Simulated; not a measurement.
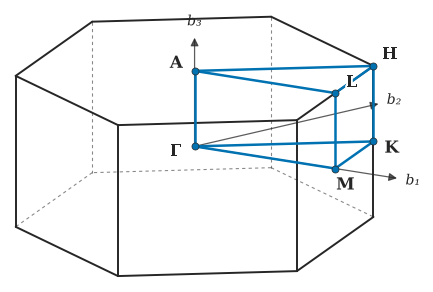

The figure shows the first Brillouin zone with its special points and a band path. Crystal: Au, the geometry relaxed with DFT PBE, scalar-relativistic, plane waves, PAW; the starting structure was generated, so it need not be a known form of this composition. Geometry calculated from the standardised cell; symmetry tolerance 0.002 Å.

Labels and path follow the convention of Hinuma et al. (2017), as computed by seekpath; the arrows show the directions of the reciprocal primitive vectors b₁, b₂, b₃.

### What lattice type do the shape and the labels point to?

A primitive hexagonal lattice (hP; extended symbol hP2). The zone is a hexagonal prism in its combinatorial type: 8 faces (6 with 4 edges, 2 with 6 edges), 18 edges, 12 vertices.

### In which order does the conventional band path visit the special points?

Γ–M–K–Γ–A–L–H–A | L–M | H–K

Time and hardware: the PBE cell relaxation behind this (2 atoms in its input) took 66 s on one thread (processor not recorded). The program was a development build.
